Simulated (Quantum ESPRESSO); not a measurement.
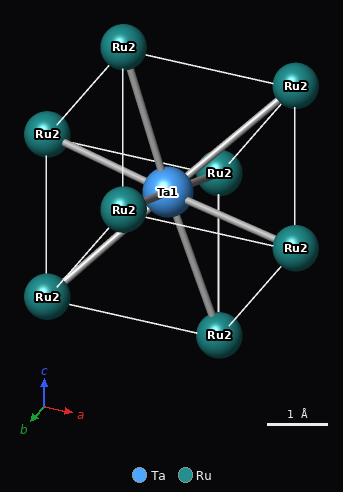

**Figure 1.** The structure as given in the input (ball-and-stick view of the cell of the calculation, seen at an oblique angle; atoms are numbered from 1 in the order of the input).

## Run report: TaRu, single-point calculation

- system: TaRu (2 atoms in the cell)
- method: Kohn-Sham DFT of a periodic cell, PBE, SSSP 1.3 efficiency PBE, no spin polarisation (Quantum ESPRESSO 7.5)

The structure derives from an entry of the Crystallography Open Database.

## Output
```
This program is part of the open-source Quantum ESPRESSO suite
     for quantum simulation of materials; please cite
         "P. Giannozzi et al., J. Phys.:Condens. Matter 21 395502 (2009);
         "P. Giannozzi et al., J. Phys.:Condens. Matter 29 465901 (2017);
         "P. Giannozzi et al., J. Chem. Phys. 152 154105 (2020);
          URL
     in publications or presentations arising from this work. More details at

     G-vector sticks info
     --------------------
     sticks:   dense  smooth     PW     G-vecs:    dense   smooth      PW
     Sum        1273     681    221                34049    13613    2373

     Using Slab Decomposition

     bravais-lattice index     =            0
     lattice parameter (alat)  =       6.0226  a.u.
     unit-cell volume          =     218.4453 (a.u.)^3
     number of atoms/cell      =            2
     number of atomic types    =            2
     number of electrons       =        29.00
     number of Kohn-Sham states=           22
     kinetic-energy cutoff     =      60.0000  Ry
     charge density cutoff     =     440.0000  Ry
     scf convergence threshold =      4.0E-10
     mixing beta               =       0.5000
     number of iterations used =            8  plain     mixing
     Exchange-correlation= PBE
                           (   1   4   3   4   0   0   0)

     celldm(1)=   6.022557  celldm(2)=   0.000000  celldm(3)=   0.000000
     celldm(4)=   0.000000  celldm(5)=   0.000000  celldm(6)=   0.000000

     crystal axes: (cart. coord. in units of alat)
               a(1) = (   1.000000   0.000000   0.000000 )
               a(2) = (   0.000000   1.000000   0.000000 )
               a(3) = (   0.000000   0.000000   1.000000 )

     reciprocal axes: (cart. coord. in units 2 pi/alat)
               b(1) = (  1.000000  0.000000  0.000000 )
               b(2) = (  0.000000  1.000000  0.000000 )
               b(3) = (  0.000000  0.000000  1.000000 )

     PseudoPot. # 1 for Ta read from file:
     Ta_pbe_v1.uspp.F.UPF
     Pseudo is Ultrasoft + core correction, Zval = 13.0
     Generated by new atomic code, or converted to UPF format
     Using radial grid of  921 points,  7 beta functions with:
                l(1) =   0
                l(2) =   0
                l(3) =   1
                l(4) =   1
                l(5) =   2
                l(6) =   2
                l(7) =   3
     Q(r) pseudized with  6 coefficients,  rinner =    1.300   1.300   1.300
                                                       1.300   1.300   1.300
                                                       1.300

     PseudoPot. # 2 for Ru read from file:
     Ru_ONCV_PBE-1.0.oncvpsp.upf
     Pseudo is Norm-conserving, Zval = 16.0
     Generated using ONCVPSP code by D. R. Hamann
     Using radial grid of 1458 points,  6 beta functions with:
                l(1) =   0
                l(2) =   0
                l(3) =   1
                l(4) =   1
                l(5) =   2
                l(6) =   2

     atomic species   valence    mass     pseudopotential
     Ta               13.00   180.94790     Ta( 1.00)
     Ru               16.00   101.07000     Ru( 1.00)

     No symmetry found

   Cartesian axes

     site n.     atom                  positions (alat units)
         1        Ta     tau(   1) = (   0.4842480   0.4995210   0.5069700  )
         2        Ru     tau(   2) = (  -0.0023460  -0.0166010   0.0061690  )

     number of k points=   260  Fermi-Dirac smearing, width (Ry)=  0.0037

     Number of k-points >= 100: set verbosity='high' to print them.

     Dense  grid:    34049 G-vectors     FFT dimensions: (  45,  45,  45)

     Smooth grid:    13613 G-vectors     FFT dimensions: (  30,  30,  30)

     Initial potential from superposition of free atoms

     starting charge      28.9983, renormalised to      29.0000

     negative rho (up, down):  9.402E-02 0.000E+00
     Starting wfcs are   23 randomized atomic wfcs

     Self-consistent Calculation

     iteration #  1     ecut=    60.00 Ry     beta= 0.50
     Davidson diagonalization with overlap
     ethr =  1.00E-02,  avg # of iterations =  3.7

     negative rho (up, down):  9.636E-02 0.000E+00

     total energy              =    -330.22641665 Ry
     estimated scf accuracy    <       0.48066294 Ry

     iteration #  2     ecut=    60.00 Ry     beta= 0.50
     Davidson diagonalization with overlap
     ethr =  1.66E-03,  avg # of iterations =  2.0

     negative rho (up, down):  9.703E-02 0.000E+00

     total energy              =    -330.09794616 Ry
     estimated scf accuracy    <       3.37573550 Ry

     iteration #  3     ecut=    60.00 Ry     beta= 0.50
     Davidson diagonalization with overlap
     ethr =  1.66E-03,  avg # of iterations =  2.0

     negative rho (up, down):  9.959E-02 0.000E+00

     total energy              =    -330.46354673 Ry
     estimated scf accuracy    <       0.01772791 Ry

     iteration #  4     ecut=    60.00 Ry     beta= 0.50
     Davidson diagonalization with overlap
     ethr =  6.11E-05,  avg # of iterations =  3.3

     negative rho (up, down):  9.931E-02 0.000E+00

     total energy              =    -330.46710350 Ry
     estimated scf accuracy    <       0.00552903 Ry

     iteration #  5     ecut=    60.00 Ry     beta= 0.50
     Davidson diagonalization with overlap
     ethr =  1.91E-05,  avg # of iterations =  1.9

     negative rho (up, down):  9.986E-02 0.000E+00

     total energy              =    -330.46791392 Ry
     estimated scf accuracy    <       0.00017883 Ry

     iteration #  6     ecut=    60.00 Ry     beta= 0.50
     Davidson diagonalization with overlap
     ethr =  6.17E-07,  avg # of iterations =  3.1

     negative rho (up, down):  9.991E-02 0.000E+00

     total energy              =    -330.46793344 Ry
     estimated scf accuracy    <       0.00005369 Ry

     iteration #  7     ecut=    60.00 Ry     beta= 0.50
     Davidson diagonalization with overlap
     ethr =  1.85E-07,  avg # of iterations =  1.2

     negative rho (up, down):  9.989E-02 0.000E+00

     total energy              =    -330.46793959 Ry
     estimated scf accuracy    <       0.00000045 Ry

     iteration #  8     ecut=    60.00 Ry     beta= 0.50
     Davidson diagonalization with overlap
     ethr =  1.57E-09,  avg # of iterations =  2.0

     negative rho (up, down):  9.991E-02 0.000E+00

     total energy              =    -330.46793969 Ry
     estimated scf accuracy    <       0.00000028 Ry

     iteration #  9     ecut=    60.00 Ry     beta= 0.50
     Davidson diagonalization with overlap
     ethr =  9.59E-10,  avg # of iterations =  1.9

     negative rho (up, down):  9.991E-02 0.000E+00

     total energy              =    -330.46793972 Ry
     estimated scf accuracy    <       0.00000001 Ry

     iteration # 10     ecut=    60.00 Ry     beta= 0.50
     Davidson diagonalization with overlap
     ethr =  4.18E-11,  avg # of iterations =  2.0

     negative rho (up, down):  9.991E-02 0.000E+00

     total energy              =    -330.46793972 Ry
     estimated scf accuracy    <          1.2E-09 Ry

     iteration # 11     ecut=    60.00 Ry     beta= 0.50
     Davidson diagonalization with overlap
     ethr =  4.02E-12,  avg # of iterations =  2.0

     negative rho (up, down):  9.991E-02 0.000E+00

     End of self-consistent calculation

     Number of k-points >= 100: set verbosity='high' to print the bands.

     the Fermi energy is    21.2607 ev

!    total energy              =    -330.46793972 Ry
     estimated scf accuracy    <          5.7E-11 Ry
     smearing contrib. (-TS)   =      -0.00195724 Ry
     internal energy E=F+TS    =    -330.46598248 Ry

     The total energy is F=E-TS. E is the sum of the following terms:
     one-electron contribution =     -58.79254629 Ry
     hartree contribution      =      45.93542864 Ry
     xc contribution           =     -62.05743669 Ry
     ewald contribution        =    -255.55142814 Ry

     convergence has been achieved in  11 iterations

     negative rho (up, down):  9.991E-02 0.000E+00

     Forces acting on atoms (cartesian axes, Ry/au):

     atom    1 type  1   force =     0.00654064   -0.00773507   -0.00040192
     atom    2 type  2   force =    -0.00654064    0.00773507    0.00040192

     Total force =     0.014337     Total SCF correction =     0.000001

     Computing stress (Cartesian axis) and pressure

     negative rho (up, down):  9.991E-02 0.000E+00
          total   stress  (Ry/bohr**3)                   (kbar)     P=      -28.28
  -0.00019540  -0.00000794  -0.00000032          -28.74       -1.17       -0.05
  -0.00000794  -0.00020377   0.00000041           -1.17      -29.97        0.06
  -0.00000032   0.00000041  -0.00017765           -0.05        0.06      -26.13

=------------------------------------------------------------------------------=
   JOB DONE.
=------------------------------------------------------------------------------=
```

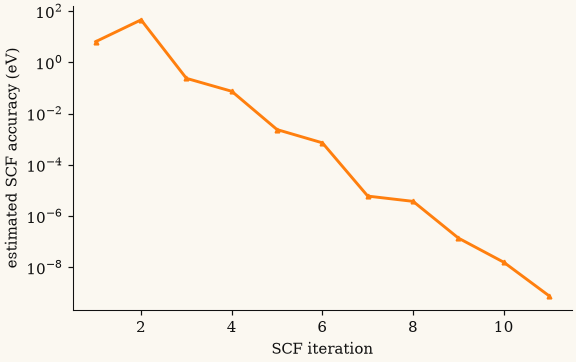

**Figure 2.** Convergence of the self-consistent field: estimated SCF accuracy against the iteration. The field takes 11 iterations in all.

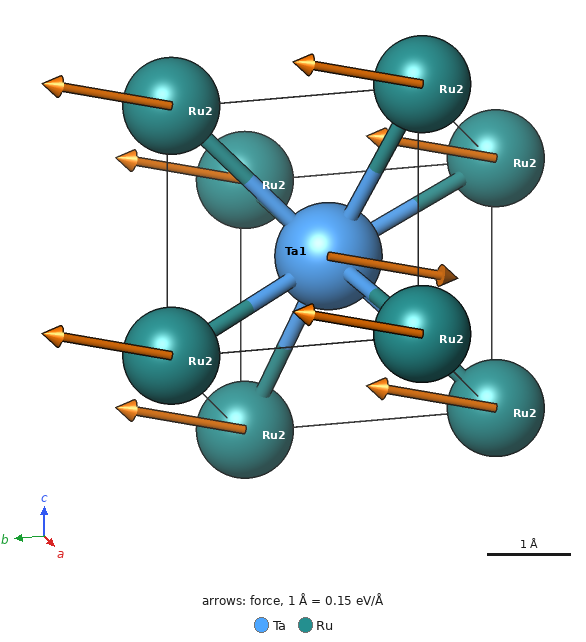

**Figure 3.** Forces on the atoms as orange arrows (ball-and-stick view of the cell of the calculation, seen at an oblique angle; atoms are numbered from 1 in the order of the input). The largest act on Ta1 (0.26 eV/Å); Ru2 (0.26 eV/Å). The geometry is not a stationary point of this energy.

This output came from the following input.

## Input file
```
&CONTROL
  calculation = 'scf'
  prefix = 'pwscf'
  outdir = './tmp'
  pseudo_dir = './pseudo'
  tprnfor = .true.
  tstress = .true.
  disk_io = 'nowf'
/
&SYSTEM
  ibrav = 0
  nat = 2
  ntyp = 2
  ecutwfc = 60
  ecutrho = 440
  nbnd = 22
  occupations = 'smearing'
  smearing = 'fd'
  degauss = 0.00367493
/
&ELECTRONS
  conv_thr = 4d-10
  electron_maxstep = 120
  mixing_beta = 0.5
/
ATOMIC_SPECIES
Ta   180.9479 Ta_pbe_v1.uspp.F.UPF
Ru   101.0700 Ru_ONCV_PBE-1.0.oncvpsp.upf
CELL_PARAMETERS angstrom
   3.1870000000    0.0000000000    0.0000000000
   0.0000000000    3.1870000000    0.0000000000
   0.0000000000    0.0000000000    3.1870000000
ATOMIC_POSITIONS crystal
Ta     0.4842480000    0.4995210000    0.5069700000
Ru    -0.0023460000   -0.0166010000    0.0061690000
K_POINTS automatic
8 8 8 0 0 0
```

Command:
```bash
OMP_NUM_THREADS=1 pw.x -in pw.in > pw.out
```

## Summary

```json
{"quantity": "outcome", "value": "converged"}
{"quantity": "space group (tolerance 0.01 Å)", "value": "Pm (6)"}
{"quantity": "electrons treated", "value": "29"}
{"quantity": "free energy", "value": "−4496.2454 eV"}
{"quantity": "Fermi energy", "value": "21.261 eV"}
{"quantity": "gap on the k-point mesh", "value": "none (metallic)"}
{"quantity": "pressure", "value": "−2.83 GPa"}
{"quantity": "largest force (length of the vector)", "value": "0.261 eV/Å"}
{"quantity": "hardware", "value": "1 thread of Arm Neoverse V2, 24 GiB of memory available, shared host"}
{"quantity": "wall time", "value": "2 min"}
{"quantity": "peak memory", "value": "0.39 GiB"}
```

## Remarks

Notes on the run: negative rho. Spin–orbit coupling is left out, which matters for Ta.
